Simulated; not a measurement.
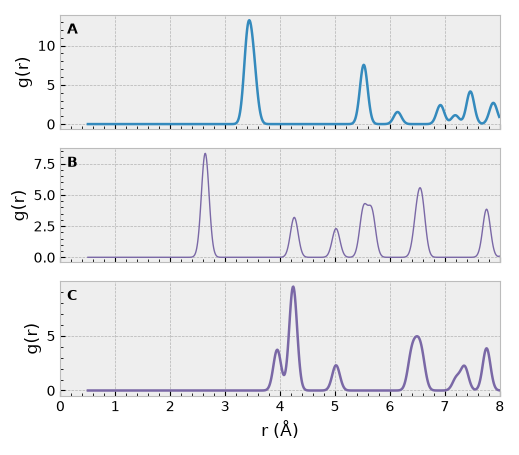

Element-resolved g(r), computed from the atomic positions of BaGe, each distance broadened by a Gaussian of σ = 0.07 Å. It is based on the end point of a relaxation with the program, DFT PBE+D3(BJ), scalar-relativistic, plane waves, PAW.

```yaml
crystal:
  lattice:
    - [5.01751, 0.00000, 0.00000]
    - [0.00000, 11.96099, 0.00000]
    - [0.00000, 0.00000, 4.26220]
  atoms:
    - { symbol: Ba, position: [0.50000, 0.36095, 0.75000] }
    - { symbol: Ba, position: [0.00000, 0.13905, 0.25000] }
    - { symbol: Ge, position: [0.50000, 0.06501, 0.75000] }
    - { symbol: Ge, position: [0.00000, 0.43499, 0.25000] }
    - { symbol: Ba, position: [0.00000, 0.86095, 0.75000] }
    - { symbol: Ba, position: [0.50000, 0.63905, 0.25000] }
    - { symbol: Ge, position: [0.00000, 0.56501, 0.75000] }
    - { symbol: Ge, position: [0.50000, 0.93499, 0.25000] }
```

### Assign each lettered curve to its atom pair.

panel A is Ba–Ge (first distance 3.41 Å); panel B is Ge–Ge (first distance 2.64 Å); panel C is Ba–Ba (first distance 3.95 Å).

### Give the first two coordination shells of each pair (distances closer than 0.12 Å counted as one shell; neighbours averaged over all atoms of the first element).

```json
{"pair": "Ba–Ge", "first shell (Å)": "3.41–3.54", "neighbours in it": "7 Ge per Ba", "second shell (Å)": "5.52–5.54", "neighbours in the second": "8"}
{"pair": "Ge–Ge", "first shell (Å)": "2.64", "neighbours in it": "2 Ge per Ge", "second shell (Å)": "4.26", "neighbours in the second": "2"}
{"pair": "Ba–Ba", "first shell (Å)": "3.95", "neighbours in it": "2 Ba per Ba", "second shell (Å)": "4.23–4.26", "neighbours in the second": "6"}
```

Time and hardware: the PBE+D3(BJ) cell relaxation behind this (4 atoms in its input) needed 4.2 min of wall time on one thread of Intel Xeon Platinum 8375C (Ice Lake), with a peak memory of 0.94 GiB. Command: `dft run input.yaml --threads 1 --pin off --max-ram 2048MiB --backend cpu --events-out ev --progress --plain --runs-dir out`. The host was shared, and the program was a development build.
